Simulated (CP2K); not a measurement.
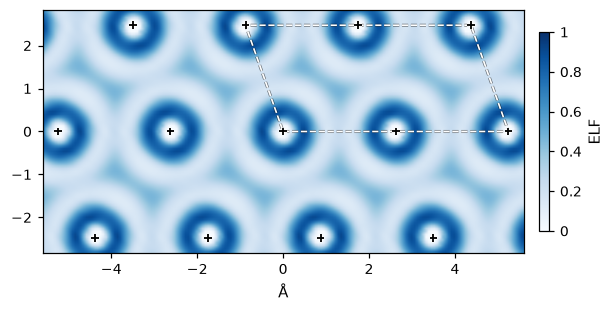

The ELF on a plane through atoms (crosses mark nuclei in the plane).

Computed with Kohn-Sham DFT of a periodic cell, PBE, GTH-PBE with UZH-DZVP basis in CP2K.

Candidates:
A. AlCo, a = 5.64 Å, b = 2.82 Å, c = 2.82 Å, α = 90.00°, β = 90.00°, γ = 90.00°. Space group Pm-3m; a cell that goes back to a database of computed crystals (as listed there, or changed since), not necessarily the ambient phase; computed pressure about 6 GPa in this cell; spin-polarised, but the moments vanished.
B. V, a = 5.25 Å, b = 2.62 Å, c = 2.62 Å, α = 109.47°, β = 109.47°, γ = 109.47°. Space group Im-3m; computed pressure about −5 GPa in this cell.

Which candidate gave the map?

Candidate B: V on the (010) plane of the calculation cell, which holds V. V–V (2.62 Å): the ELF is about 0.20 at the midpoint (no localised pair shows between them).

Time and hardware: of two timed runs behind this (PBE single point; inputs of 2 to 4 atoms), the shorter took 92 s of wall time and the longer 2.9 min, on one thread of Arm Neoverse V1. The hosts were shared, so the times are rough.
